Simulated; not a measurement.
## MoS2: one change and its effect

System: MoS2 (3 atoms in the cell).
Method of run A: DFT PBE, scalar-relativistic, plane waves, PAW, no spin polarisation.

The structure derives from a Materials Project entry. Text and figures count atoms from 1; the logs count them from 0 in places.

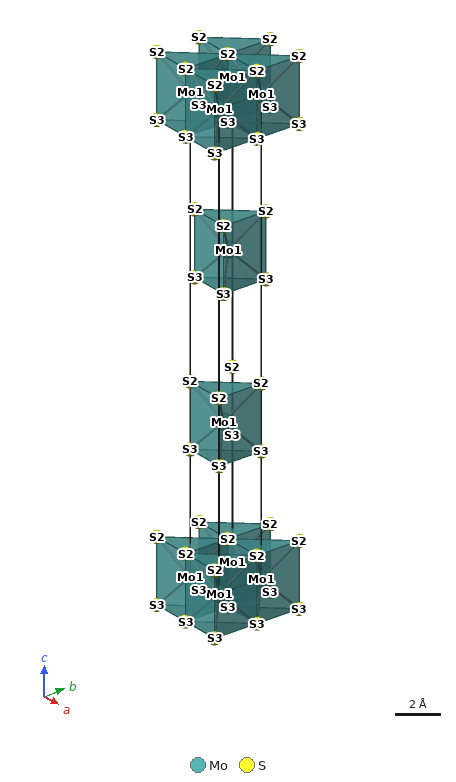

Fig. 1: The structure as given in the input (polyhedral view of the cell 3 times as large as that of the calculation, set on its symmetry axes, seen slightly off an axis; polyhedra are completed across the faces of the cell; atoms are numbered from 1 in the order of the input). An atom can appear more than once, as a periodic image.

### Input, run A
```yaml
crystal:
  lattice:
    - [1.5925883332, 0.9194813029, 7.4383206521]
    - [-1.5925883332, 0.9194813029, 7.4383206521]
    - [0.0, -1.8389626057, 7.4383206521]
  atoms:
    - { symbol: Mo, position: [0.9997777381, 0.9997777381, 0.9997777381] }
    - { symbol: S, position: [0.4031332036, 0.4031332036, 0.4031332036] }
    - { symbol: S, position: [0.2630900582, 0.2630900582, 0.2630900582] }
basis:
  ecutwfc: 420
kpoints:
  mp_grid: { grid: [12, 12, 12] }
hamiltonian:
  xc: pbe
scf:
  occupations: { method: gaussian, width: 0.02 }
output:
  forces: true
  stress: true
  eigenvalues: true
relax:
  adjacent_minimum: "off"
  f_tol: 0.005
  max_steps: 80
  cell: { stress_tol: 0.05 }
```

Command:
```bash
dft run input.yaml --threads 4 --pin off --max-ram 10240MiB --backend cpu --events-out ev --progress --plain --runs-dir out
```

Hardware: 4 threads of Intel Xeon (Granite Rapids), 32 GiB of memory available, shared host.

### Output, shortened to warnings, some set-up lines, iterations and results (run A)
```
Basis set: ecut = 420 eV, 1291 PW (Γ), FFT grids on a1−a3, a2−a3, a3, exchange–correlation on 48×48×108 points (8 copies of the dense FFT grid, shifted against one another)
Symmetry: 6 space group operations
k-points: 189 of 1728 (time reversal used)
Initial density: superposition of atomic densities (neutral atoms: chi_scale 0, normalization atom), corrected by the library's trained network
[...]
SCF iter   1: F=—  HF=-6762.813551 eV  |F-HF|=—  |Δ(HF+E_count)|=         —  Δρ=4.90e-3  dr2=5.16e-3  ethr=1.77e-3  ⟨swp⟩=6.5  Hψ=18291  notcnv=0
SCF iter   2: F=—  HF=-6762.819320 eV  |F-HF|=—  |Δ(HF+E_count)|=   5.77e-3  Δρ=3.25e-3  dr2=8.91e-3  ethr=1.98e-5  ⟨swp⟩=2.6  Hψ=7610  notcnv=0
SCF iter   3: F=—  HF=-6762.820369 eV  |F-HF|=—  |Δ(HF+E_count)|=   1.05e-3  Δρ=2.61e-3  dr2=8.17e-3  ethr=1.98e-5  ⟨swp⟩=2.4  Hψ=5374  notcnv=0
SCF iter   4: F=—  HF=-6762.819962 eV  |F-HF|=—  |Δ(HF+E_count)|=   4.07e-4  Δρ=1.34e-3  dr2=5.03e-4  ethr=1.98e-5  ⟨swp⟩=2.1  Hψ=4382  notcnv=0
SCF iter   5: F=—  HF=-6762.820529 eV  |F-HF|=—  |Δ(HF+E_count)|=   5.67e-4  Δρ=1.93e-4  dr2=1.17e-5  ethr=1.93e-6  ⟨swp⟩=2.0  Hψ=4775  notcnv=0
[... 8 lines ...]
SCF iter   4: F=—  HF=-6762.820493 eV  |F-HF|=—  |Δ(HF+E_count)|=  6.62e-10  Δρ=1.30e-6  dr2=8.34e-10  ethr=6.66e-11  ⟨swp⟩=2.0  Hψ=3762  notcnv=0
SCF iter   5: F=—  HF=-6762.820493 eV  |F-HF|=—  |Δ(HF+E_count)|=   1.56e-9  Δρ=9.26e-7  dr2=2.52e-9  ethr=3.21e-12  ⟨swp⟩=2.1  Hψ=5029  notcnv=0
SCF iter   6: F=-6762.820493 eV  HF=-6762.820493 eV  |F-HF|=6.37e-12  |Δ(HF+E_count)|=  2.50e-10  Δρ=1.23e-7  dr2=1.72e-11  ethr=1.00e-12  ⟨swp⟩=6.0  Hψ=18724  notcnv=0
SCF 2 converged in 6 iterations: F = -6762.820493 eV  dr2 = 1.72e-11
relax step   2: F+E_penalty+E_count = -6762.82049334 eV  Δ(F+E_penalty+E_count) = -4.606e-8 eV  max|allowed force component| = 7.132e-4 eV/Å  Δτ_max = 0.0000 Å  P = -0.002 …
basis re-selected at this cell: Δ(F+E_penalty+E_count) = -4.606e-8 eV, ΔP = +0.001 GPa vs the last step (what re-selecting the basis moved, of the pressure what is left beyond the Pulay correction that the steps carried, after the strain that the cell walked since its last selection, with what the …
SCF converged after 6 iterations
Free energy (F): -6762.820493 eV
Harris-Foulkes:  -6762.820493 eV  (|F-HF|=6.37e-12)
Internal energy: -6762.820493 eV  (E = F + TS)
E sigma→0 (E₀):  -6762.820493 eV
Fermi energy:    8.249126 eV
--- Per-component energies (eV) ---
  E_band       = -231.249375
  E_kinetic    = 654.894085
  E_local      = -2938.551576  (includes V_loc(G=0)·N_el)
  E_nonlocal   = 199.064645
  E_hartree    = 1205.484594
  E_xc         = -378.046431
  E_vxc        = -404.358049  (∫ρ·V_xc dr)
  E_paw        = -4401.470412  (= ΣΔE_a)
  E_vpaw       = -153.267775  (= ΣTr[D̂ρ^β])
  E_aug_tail   = 0.000043  (compensation charges beyond the density's cutoff)
  E_ewald      = -1104.195441
  E_smearing   = -0.000000  (= −TS)
  E_closure    = 0.000000  (closes the sum)
  Σ components = -6762.820493   (vs F -6762.820493, Δ=0.00e0)
--- Forces (eV/Å), atoms counted from 1 ---
  atom   1  Mo     0.00000000     0.00000000     0.00004389
  atom   2  S      0.00000000     0.00000000     0.00066786
  atom   3  S      0.00000000    -0.00000000    -0.00071389
  max |Σ_I F_I| component: 2.14e-6 eV/Å
--- Stress (GPa, compression-positive) ---
       -0.006843       0.000000       0.000000
        0.000000      -0.006843       0.000000
       -0.000000       0.000000       0.006241
  P = ⅓ Tr σ = -0.0025 GPa (-0.025 kbar)
--- Relaxed structure (1 steps of the walk, 1 accepted, 1 SCFs on fresh bases) ---
  F+E_penalty+E_count = -6762.82049334 eV   max|allowed force component| = 7.132e-4 eV/Å   (the final SCF, on the basis selected at the relaxed cell)
  cell:  # Å, volume = 65.3541 Å³
    - [1.5925883331873465, 0.919481302890639, 7.438320652097939]
    - [-1.5925883331873465, 0.919481302890639, 7.438320652097939]
    - [0.0, -1.8389626057312771, 7.43832065210412]
  atoms:
    - { symbol: Mo, position: [0.9997777381, 0.9997777381, 0.9997777381] }
    - { symbol: S, position: [0.40313320359999993, 0.40313320359999993, 0.4031332036] }
    - { symbol: S, position: [0.2630900581999999, 0.2630900581999999, 0.2630900582] }
```

For run B the input was changed thus:
```diff
+  mixing: { algorithm: msr1, beta: 0.1 }
```

Predict how the results change.

Both reach the same energy, so the change doesn't alter the result. The SCF takes 17 iterations over all geometry steps against 14.

### Output, shortened to warnings, some set-up lines, iterations and results (run B)
```
Basis set: ecut = 420 eV, 1291 PW (Γ), FFT grids on a1−a3, a2−a3, a3, exchange–correlation on 48×48×108 points (8 copies of the dense FFT grid, shifted against one another)
Symmetry: 6 space group operations
k-points: 189 of 1728 (time reversal used)
Initial density: superposition of atomic densities (neutral atoms: chi_scale 0, normalization atom), corrected by the library's trained network
[...]
SCF iter   1: F=—  HF=-6762.813551 eV  |F-HF|=—  |Δ(HF+E_count)|=         —  Δρ=4.90e-3  dr2=5.16e-3  ethr=1.77e-3  ⟨swp⟩=6.5  Hψ=18291  notcnv=0
SCF iter   2: F=—  HF=-6762.814634 eV  |F-HF|=—  |Δ(HF+E_count)|=   1.08e-3  Δρ=4.41e-3  dr2=3.46e-3  ethr=1.98e-5  ⟨swp⟩=2.0  Hψ=7084  notcnv=0
SCF iter   3: F=—  HF=-6762.818805 eV  |F-HF|=—  |Δ(HF+E_count)|=   4.17e-3  Δρ=2.24e-3  dr2=8.78e-4  ethr=1.33e-5  ⟨swp⟩=2.0  Hψ=5215  notcnv=0
SCF iter   4: F=—  HF=-6762.820315 eV  |F-HF|=—  |Δ(HF+E_count)|=   1.51e-3  Δρ=9.34e-4  dr2=3.17e-4  ethr=3.38e-6  ⟨swp⟩=2.2  Hψ=4976  notcnv=0
SCF iter   5: F=—  HF=-6762.820566 eV  |F-HF|=—  |Δ(HF+E_count)|=   2.51e-4  Δρ=2.05e-4  dr2=1.27e-4  ethr=1.22e-6  ⟨swp⟩=2.0  Hψ=4534  notcnv=0
[... 11 lines ...]
SCF iter   7: F=—  HF=-6762.820493 eV  |F-HF|=—  |Δ(HF+E_count)|=  3.46e-11  Δρ=6.27e-7  dr2=2.25e-10  ethr=1.39e-12  ⟨swp⟩=2.5  Hψ=5289  notcnv=0
SCF iter   8: F=—  HF=-6762.820493 eV  |F-HF|=—  |Δ(HF+E_count)|=  2.46e-11  Δρ=5.42e-7  dr2=8.63e-11  ethr=1.00e-12  ⟨swp⟩=1.0  Hψ=3220  notcnv=0
SCF iter   9: F=-6762.820493 eV  HF=-6762.820493 eV  |F-HF|=9.09e-12  |Δ(HF+E_count)|=  9.09e-13  Δρ=2.83e-7  dr2=2.35e-11  ethr=1.00e-12  ⟨swp⟩=5.7  Hψ=15784  notcnv=0
SCF 2 converged in 9 iterations: F = -6762.820493 eV  dr2 = 2.35e-11
relax step   2: F+E_penalty+E_count = -6762.82049334 eV  Δ(F+E_penalty+E_count) = -5.985e-9 eV  max|allowed force component| = 7.144e-4 eV/Å  Δτ_max = 0.0000 Å  P = -0.002 …
basis re-selected at this cell: Δ(F+E_penalty+E_count) = -5.985e-9 eV, ΔP = +0.000 GPa vs the last step (what re-selecting the basis moved, of the pressure what is left beyond the Pulay correction that the steps carried, after the strain that the cell walked since its last selection, with what the …
SCF converged after 9 iterations
Free energy (F): -6762.820493 eV
Harris-Foulkes:  -6762.820493 eV  (|F-HF|=9.09e-12)
Internal energy: -6762.820493 eV  (E = F + TS)
E sigma→0 (E₀):  -6762.820493 eV
Fermi energy:    8.249125 eV
--- Per-component energies (eV) ---
  E_band       = -231.249378
  E_kinetic    = 654.894087
  E_local      = -2938.551502  (includes V_loc(G=0)·N_el)
  E_nonlocal   = 199.064640
  E_hartree    = 1205.484521
  E_xc         = -378.046434
  E_vxc        = -404.358052  (∫ρ·V_xc dr)
  E_paw        = -4401.470408  (= ΣΔE_a)
  E_vpaw       = -153.267766  (= ΣTr[D̂ρ^β])
  E_aug_tail   = 0.000043  (compensation charges beyond the density's cutoff)
  E_ewald      = -1104.195441
  E_smearing   = -0.000000  (= −TS)
  E_closure    = 0.000000  (closes the sum)
  Σ components = -6762.820493   (vs F -6762.820493, Δ=0.00e0)
--- Forces (eV/Å), atoms counted from 1 ---
  atom   1  Mo     0.00000000     0.00000000     0.00004731
  atom   2  S      0.00000000     0.00000000     0.00066700
  atom   3  S      0.00000000    -0.00000000    -0.00071441
  max |Σ_I F_I| component: 9.40e-8 eV/Å
--- Stress (GPa, compression-positive) ---
       -0.006839       0.000000      -0.000000
        0.000000      -0.006839       0.000000
        0.000000       0.000000       0.006238
  P = ⅓ Tr σ = -0.0025 GPa (-0.025 kbar)
--- Relaxed structure (1 steps of the walk, 1 accepted, 1 SCFs on fresh bases) ---
  F+E_penalty+E_count = -6762.82049334 eV   max|allowed force component| = 7.144e-4 eV/Å   (the final SCF, on the basis selected at the relaxed cell)
  cell:  # Å, volume = 65.3541 Å³
    - [1.5925883331873465, 0.919481302890639, 7.438320652097939]
    - [-1.5925883331873465, 0.919481302890639, 7.438320652097939]
    - [0.0, -1.8389626057312771, 7.43832065210412]
  atoms:
    - { symbol: Mo, position: [0.9997777381, 0.9997777381, 0.9997777381] }
    - { symbol: S, position: [0.40313320359999993, 0.40313320359999993, 0.4031332036] }
    - { symbol: S, position: [0.2630900581999999, 0.2630900581999999, 0.2630900582] }
```

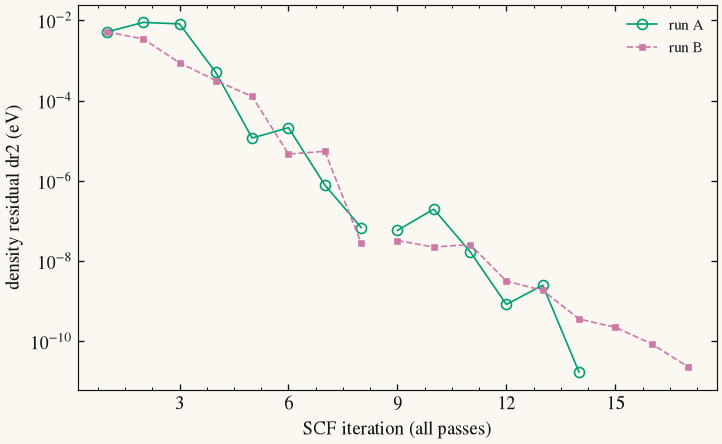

Fig. 2: Convergence of the two runs: density residual dr2 against the SCF iteration. A break in a curve parts two SCF passes. Run A takes 14 iterations in all, and run B takes 17.

### The two runs side by side

```csv
quantity,run A,run B
outcome,converged,converged
free energy per atom (eV),−2254.2735,−2254.2735
gap on the mesh (eV),1.45,1.45
pressure (GPa),0.00,0.00
largest force (eV/Å),0.001,0.001
SCF iterations,14,17
irreducible k-points,189,189
wall time (shared host),6.4 s,7.2 s
```
